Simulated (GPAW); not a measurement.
**Single-point calculation, with input and output: ZrO$_{2}$**

The run: single-point calculation of ZrO$_{2}$ (12 atoms in the cell). Method and program: GLLB-SC model potential, plane waves, PAW (GPAW 26.7.0).

The structure derives from an entry of the Crystallography Open Database. The run did not end well. The geometry comes from this level: r2SCAN. Figures and captions count atoms from 1; the log counts them from 0 in places.

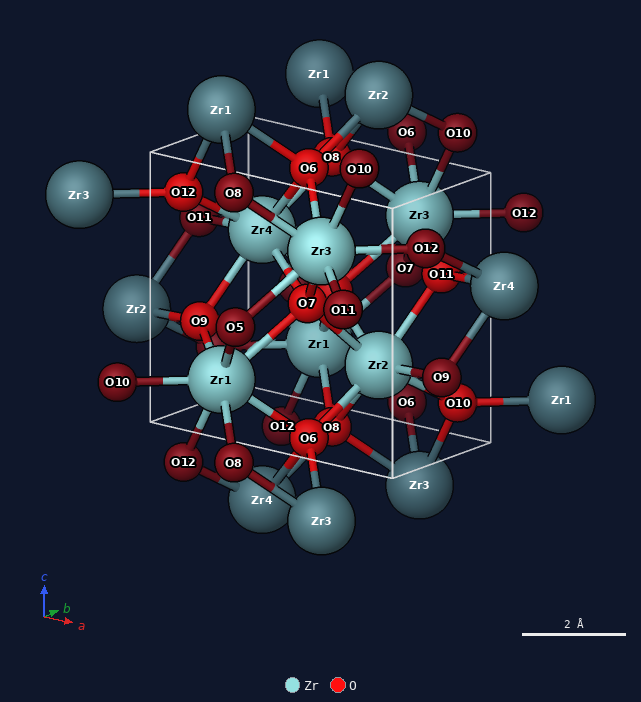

Figure 1. The structure (ball-and-stick view of the cell of the calculation, seen slightly off an axis; neighbours outside the cell are drawn fainter; atoms are numbered from 1 in the order of the input). Near neighbours in the crystal (not all of them lie inside the picture): Zr has 7 O at 2.05 to 2.27 Å; O has 4 Zr at 2.15 to 2.27 Å; O has 3 Zr at 2.05 to 2.16 Å.

**Input**
```python
import json
from ase import Atoms
from gpaw import GPAW, PW, FermiDirac

atoms = Atoms(['Zr', 'Zr', 'Zr', 'Zr', 'O', 'O', 'O', 'O', 'O', 'O', 'O', 'O'],
              cell=[[5.153623, 0.0, -0.010849], [0.0, 5.226159, 0.0], [-0.859661, 0.0, 5.260776]],
              scaled_positions=[[0.276153, 0.042121, 0.20975], [0.723847, 0.542121, 0.29025], [0.723847, 0.957879, 0.79025], [0.276153, 0.457879, 0.70975], [0.449625, 0.757296, 0.477872], [0.550375, 0.257296, 0.022128], [0.550375, 0.242704, 0.522128], [0.449625, 0.742704, 0.977872], [0.068981, 0.333099, 0.344455], [0.931019, 0.833099, 0.155545], [0.931019, 0.666901, 0.655545], [0.068981, 0.166901, 0.844455]],
              pbc=True)
calc = GPAW(mode=PW(400), xc='GLLBSC', kpts={'size': (4, 4, 4), 'gamma': True},
            occupations=FermiDirac(0.02), maxiter=100, legacy_gpaw=True, txt='gpaw.txt')
atoms.calc = calc
res = {'energy': atoms.get_potential_energy(force_consistent=True)}
res['electrons'] = calc.get_number_of_electrons()
res['k'] = calc.get_ibz_k_points().tolist()
res['levels'] = [calc.get_eigenvalues(kpt=i).tolist() for i in range(len(res['k']))]
points = [[0.0, 0.0, 0.0], [0.0, 0.5, 0.0], [0.0, 0.5, 0.5], [0.0, 0.0, 0.5], [-0.5, 0.0, 0.5], [-0.5, 0.5, 0.5], [-0.5, 0.5, 0.0], [-0.5, 0.0, 0.0], [-0.5, 0.0, 0.166667]]
bands = calc.fixed_density(kpts=points, symmetry='off', nbands=round(res['electrons']) // 2 + 6, convergence={'bands': -2}, txt='bands.txt')
res['points'] = [bands.get_eigenvalues(kpt=i).tolist() for i in range(len(points))]
homo, lumo = bands.get_homo_lumo()
potential = calc.hamiltonian.xc.response.calculate_discontinuity_potential(homo, lumo)
res['discontinuity'] = bands.hamiltonian.xc.response.calculate_discontinuity(potential)
json.dump(res, open('results.json', 'w'))
print('free energy (eV):', round(res['energy'], 5))
```

Run on 1 thread of Arm Neoverse N1, 54 GiB of memory available, shared host.

Launched with:
```bash
python run.py
```

**Log**
```
___ ___ ___ _ _ _
 |   |   |_  | | | |
 | | | | | . | | | |
 |__ |  _|___|_____|  26.7.0
 |___|_|

OpenMP: False

Versions:

Paths:

Git-hashes:

OMP_NUM_THREADS: 1

Input parameters:
  kpts: {gamma: True,
         size: (4, 4, 4)}
  maxiter: 100
  mode: {ecut: 400.0,
         name: pw}
  occupations: {fixmagmom: False,
                name: fermi-dirac,
                width: 0.02}
  xc: GLLBSC

System changes: positions, numbers, cell, pbc, initial_charges, initial_magmoms

Initialize ...

species:
  Zr:
    name:    Zirconium
    id:
    Z:       40.0
    valence: 12
    core:    28
    charge:  0.0  # [|e|]
    compensation charges:
      type: gauss
      rc: 0.40  # [Å]
      lmax: 2
    cutoffs:
      filter: 2.39  # [Å]
      core: 1.59  # [Å]
    projectors
    | kind |    occ | energy [eV] | rcut [Å] |
    |------|--------|-------------|----------|
    |   4s |  2.000 |     -54.225 |    1.323 |
    |   5s |  2.000 |      -5.327 |    1.323 |
    |   4p |  6.000 |     -32.363 |    1.334 |
    |   5p |  0.000 |      -2.090 |    1.334 |
    |   4d |  2.000 |      -4.018 |    1.244 |
    |    d |        |      23.193 |    1.244 |

    Using partial waves for Zr as LCAO basis

  O:
    name:    Oxygen
    id:
    Z:       8.0
    valence: 6
    core:    2
    charge:  0.0  # [|e|]
    compensation charges:
      type: gauss
      rc: 0.21  # [Å]
      lmax: 2
    cutoffs:
      filter: 1.17  # [Å]
      core: 0.83  # [Å]
    projectors
    | kind |    occ | energy [eV] | rcut [Å] |
    |------|--------|-------------|----------|
    |   2s |  2.000 |     -28.986 |    0.688 |
    |   2p |  4.000 |     -13.358 |    0.598 |
    |    s |        |      -1.774 |    0.688 |
    |    p |        |      13.853 |    0.598 |
    |    d |        |       0.000 |    0.619 |

    Using partial waves for O as LCAO basis

Reference energy: -407618.539665  # eV

Spin-paired calculation

Convergence criteria:
 Maximum [total energy] change in last 3 cyles: 0.0005 eV / valence electron
 Maximum integral of absolute [dens]ity change: 0.0001 electrons / valence electron
 Maximum integral of absolute [eigenst]ate change: 4e-08 eV^2 / valence electron
 Maximum number of scf [iter]ations: 100
 (Square brackets indicate name in SCF output, whereas a 'c' in
 the SCF output indicates the quantity has converged.)

Symmetries present (total): 2

  ( 1  0  0)  (-1  0  0)
  ( 0  1  0)  ( 0 -1  0)
  ( 0  0  1)  ( 0  0 -1)

64 k-points: 4 x 4 x 4 Monkhorst-Pack grid + [1/8,1/8,1/8]
36 k-points in the irreducible part of the Brillouin zone
       k-points in crystal coordinates                weights
   0:     0.00000000    0.00000000    0.00000000          1/64
   1:     0.00000000    0.00000000    0.25000000          2/64
   2:     0.00000000    0.00000000    0.50000000          1/64
   3:     0.00000000    0.25000000   -0.25000000          2/64
   4:     0.00000000    0.25000000    0.00000000          2/64
   5:     0.00000000    0.25000000    0.25000000          2/64
   6:     0.00000000    0.25000000    0.50000000          2/64
   7:     0.00000000    0.50000000    0.00000000          1/64
   8:     0.00000000    0.50000000    0.25000000          2/64
   9:     0.00000000    0.50000000    0.50000000          1/64
          ...
  35:     0.50000000    0.50000000    0.50000000          1/64

Wave functions: Plane wave expansion
  Cutoff energy: 400.000 eV
  Number of coefficients (min, max): 2552, 2598
  Pulay-stress correction: 0.000000 eV/Ang^3 (de/decut=0.000000)
  Using FFTW library
  ScaLapack parameters: grid=1x1, blocksize=None
  Wavefunction extrapolation:
    Improved wavefunction reuse through dual PAW basis

Occupation numbers: Fermi-Dirac:
  width: 0.0200  # eV

Eigensolver
   Davidson(niter=2)

Densities:
  Coarse grid: 24*25*25 grid
  Fine grid: 48*50*50 grid
  Total Charge: 0.000000

Density mixing:
  Method: separate
  Backend: msr1
  Linear mixing parameter: 0.05
  old densities: 10
  Width of damping distribution: 1.1
  Damping of long wavelength oscillations: 20

Hamiltonian:
  XC and Coulomb potentials evaluated on a 48*50*50 grid
  Using the GLLBSC Exchange-Correlation functional
  External potential:
    NoExternalPotential

XC parameters: GLLBSC functional being used consists of
  -----------------------------------------------------------------------
  | Weight | Module     | Description                                   |
  -----------------------------------------------------------------------
  |  1.000 | SCREENING  | GGA_X_PBE_SOL with 2 nearest neighbor stencil |
  |  1.000 | RESPONSE   | eps=0.0500 eV                                 |
  |  1.000 | XC         | GGA_C_PBE_SOL with 2 nearest neighbor stencil |
  -----------------------------------------------------------------------

Memory estimate:
  Process memory now: 116.23 MiB
  Calculator: 124.56 MiB
    Density: 8.68 MiB
      Arrays: 2.98 MiB
      Localized functions: 3.42 MiB
      Mixer: 2.29 MiB
    Hamiltonian: 2.03 MiB
      Arrays: 1.95 MiB
      XC: 0.00 MiB
      Poisson: 0.00 MiB
      vbar: 0.08 MiB
    Wavefunctions: 113.85 MiB
      Arrays psit_nG: 88.48 MiB
      Eigensolver: 3.24 MiB
      Projections: 5.99 MiB
      Projectors: 14.13 MiB
      PW-descriptor: 2.00 MiB

Total number of cores used: 1

Number of atoms: 12
Number of atomic orbitals: 84
Number of bands in calculation: 62
Number of valence electrons: 96
Bands to converge: occupied

... initialized

Initializing position-dependent things.

Density initialized from atomic densities
Creating initial wave functions:
  62 bands from LCAO basis set

              O
                  Zr

       O   Zr  O    O

         O    O   Zr  O

           Zr
               O

Atomic positions and initial magnetic moments

Positions:
   0 Zr     1.242875    0.220131    1.100452    ( 0.0000,  0.0000,  0.0000)
   1 Zr     3.480918    2.833211    1.519087    ( 0.0000,  0.0000,  0.0000)
   2 Zr     3.051087    5.006028    4.149475    ( 0.0000,  0.0000,  0.0000)
   3 Zr     0.813044    2.392948    3.730840    ( 0.0000,  0.0000,  0.0000)
   4 O      1.906390    3.957749    2.509100    ( 0.0000,  0.0000,  0.0000)
   5 O      2.817403    1.344670    0.110439    ( 0.0000,  0.0000,  0.0000)
   6 O      2.387572    1.268410    2.740827    ( 0.0000,  0.0000,  0.0000)
   7 O      1.476559    3.881489    5.139488    ( 0.0000,  0.0000,  0.0000)
   8 O      0.059388    1.740828    1.811352    ( 0.0000,  0.0000,  0.0000)
   9 O      4.664405    4.353908    0.808187    ( 0.0000,  0.0000,  0.0000)
  10 O      4.234574    3.485331    3.438575    ( 0.0000,  0.0000,  0.0000)
  11 O     -0.370443    0.872251    4.441740    ( 0.0000,  0.0000,  0.0000)

Unit cell:
           periodic     x           y           z      points  spacing
  1. axis:    yes    5.153623    0.000000   -0.010849    24     0.2119
  2. axis:    yes    0.000000    5.226159    0.000000    25     0.2090
  3. axis:    yes   -0.859661    0.000000    5.260776    25     0.2104

  Lengths:   5.153634   5.226159   5.330552
  Angles:   90.000000  99.401266  90.000000

Effective grid spacing dv^(1/3) = 0.2114

iter:   1  -141.570546
iter:   2  -135.242843   -0.74  -0.84
iter:   3  -100.721099   +0.55  -0.86
iter:   4  -101.824689   -0.83  -1.18
iter:   5  -109.078690   -0.61  -1.40
iter:   6  -100.273379   -0.45  -1.32
iter:   7   -99.231305   -1.00  -1.95
iter:   8   -99.457697   -1.98  -2.38
iter:   9   -99.740714   -2.85  -2.56
iter:  10   -99.691957   -3.47  -3.16
iter:  11   -99.658984   -4.06  -3.37
iter:  12   -99.653661c  -4.49  -3.69
iter:  13   -99.668564c  -4.96  -3.61
```

**What the run reported**

```csv
quantity,value
outcome,stopped at the time limit
space group (tolerance 0.01 Å),P2₁/c (14)
wall time,4 min
peak memory,0.35 GiB
```

**Diagnosis**

The run was cut off by its time limit, so the output is incomplete.
